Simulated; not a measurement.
A periodic structure is given below.

```cif
data_structure
_symmetry_space_group_name_H-M 'P 1'
_symmetry_Int_Tables_number 1
_cell_length_a 4.4255
_cell_length_b 4.4255
_cell_length_c 25.8402
_cell_angle_alpha 90.000
_cell_angle_beta 90.000
_cell_angle_gamma 120.000
_cell_volume 438.28
loop_
_atom_site_label
_atom_site_type_symbol
_atom_site_fract_x
_atom_site_fract_y
_atom_site_fract_z
_atom_site_occupancy
Mo1 Mo 0.66667 0.33333 0.29025 1
Mo2 Mo 0.33333 0.66667 0.32520 1
Mo3 Mo 0.00000 0.00000 0.36016 1
Mo4 Mo 0.66667 0.33333 0.39512 1
Mo5 Mo 0.33333 0.66667 0.43008 1
Mo6 Mo 0.00000 0.00000 0.46504 1
Mo7 Mo 0.66667 0.33333 0.50000 1
Mo8 Mo 0.33333 0.66667 0.53496 1
Mo9 Mo 0.00000 0.00000 0.56992 1
Mo10 Mo 0.66667 0.33333 0.60488 1
Mo11 Mo 0.33333 0.66667 0.63984 1
Mo12 Mo 0.00000 0.00000 0.67480 1
Mo13 Mo 0.66667 0.33333 0.70975 1
```

Question: Describe the structure that this file defines.

Answer: The element is molybdenum. The cell holds 13 atoms. Taking every contact within bonding distance, one finds Mo 4 to 8 (mean 7.1). Some metal-metal contacts may not be counted. The contacts within bonding distance build Mo layers parallel to (001).

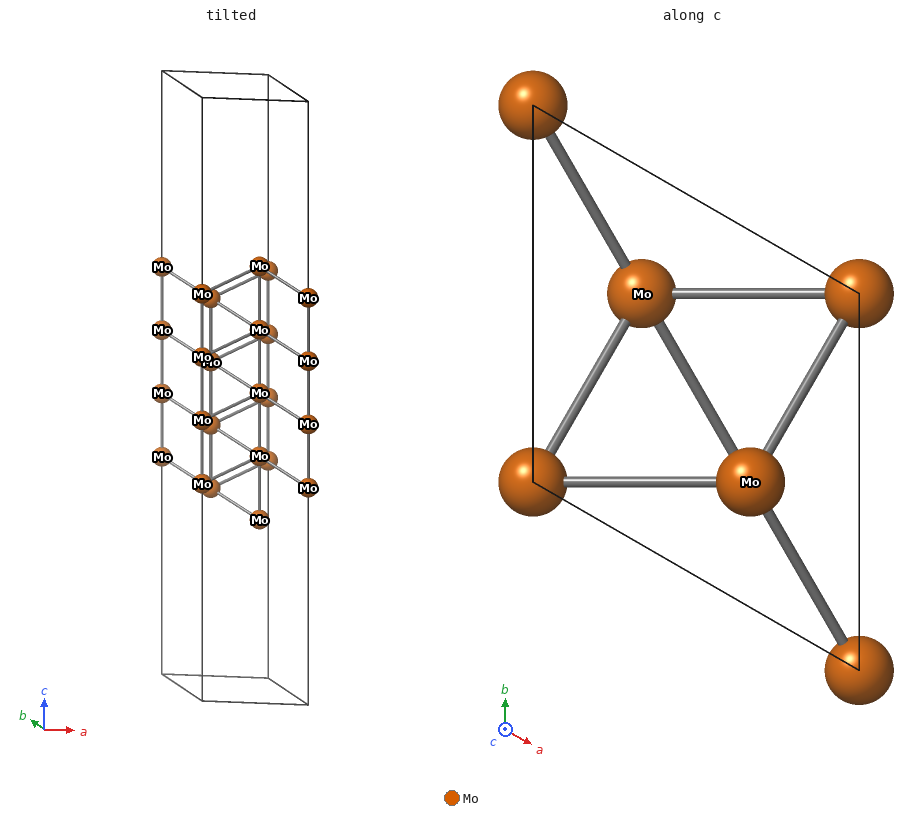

A ball-and-stick rendering, viewed slightly off an axis and along the c axis. Atoms at the boundary of the simulation cell (the box) are drawn once for each face, edge or corner they touch.

Provenance: a structure based on an entry of the Crystallography Open Database, from which, or from its relaxed cell, a slab was cut. Earlier steps of the study, as a rule a relaxation of our own, may have changed the cell and positions, so they can lie some per cent off the listed ones. It was run through an electronic-structure code as a DFT input.

At this level of theory the run's own cell isn't at rest (forces up to 2.3 eV/Å), so its distances can differ from those at equilibrium, the more so the softer the solid.

The PBEsol single point behind this (13 atoms in its input) took 32 s (wall time) on 2 threads of Arm Neoverse V2, with a peak memory of 0.98 GiB. The command was `dft run input.yaml --threads 2 --pin off --max-ram 5120MiB --backend cpu --events-out ev --progress --plain --runs-dir out`. The host was shared, and the program was a development build.
